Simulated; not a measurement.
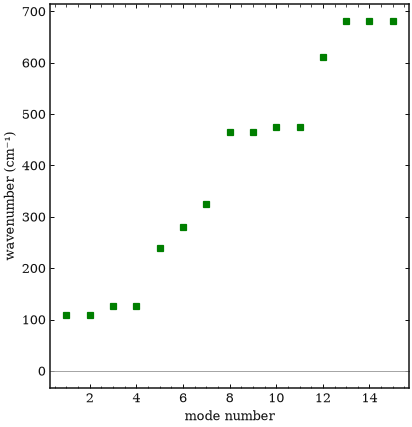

Computed with an electronic-structure code: harmonic phonon frequencies at the zone centre with atoms at rest in the given cell, without the long-range term of polar modes, the three translations left out, imaginary frequencies are negative; plane waves with PAW datasets, Γ-centred k mesh. Level: PBEsol, no spin polarisation.

- wave cutoff: 420 eV
- k mesh: 6×6×6
- occupations: fixed
- pressure: 7 GPa
- phonon method: linear response

The given structure:
```
CELL_PARAMETERS angstrom
3.53671 0.00000 0.00000
0.00000 3.53671 0.00000
0.00000 0.00000 5.08640
ATOMIC_POSITIONS crystal
Hf 0.50000 0.50000 0.50000
Hf 0.00000 0.00000 0.00000
O 0.00000 0.50000 0.70725
O 0.50000 0.00000 0.79275
O 0.50000 0.00000 0.29275
O 0.00000 0.50000 0.20725
```

**Figure.** Zone-centre optical phonon frequencies (the three acoustic modes are left out) for HfO₂, space group P4_2/nmc (No. 137).

No frequency is imaginary, so the structure is stable to these displacements (zone-boundary modes weren't tested here). The highest mode lies at 681.0 cm⁻¹ (without the field of polar modes). The optical modes lie at 107.9 (×2), 126.2 (×2), 239.1, 279.8, 325.6, 464.3 (×2), 474.2 (×2), 611.8, 680.4 (×2), 681.0 cm⁻¹.

Time and hardware: the PBEsol phonon run behind this took 3.2 min of wall time on one thread of Intel Xeon 6975P-C (Granite Rapids), with a peak memory of 1.5 GiB. Launch command: `dft run input.yaml --threads 1 --pin off --max-ram 3072MiB --backend cpu --events-out ev --progress --plain --runs-dir out`. The host was shared with other jobs. The program was a development build.
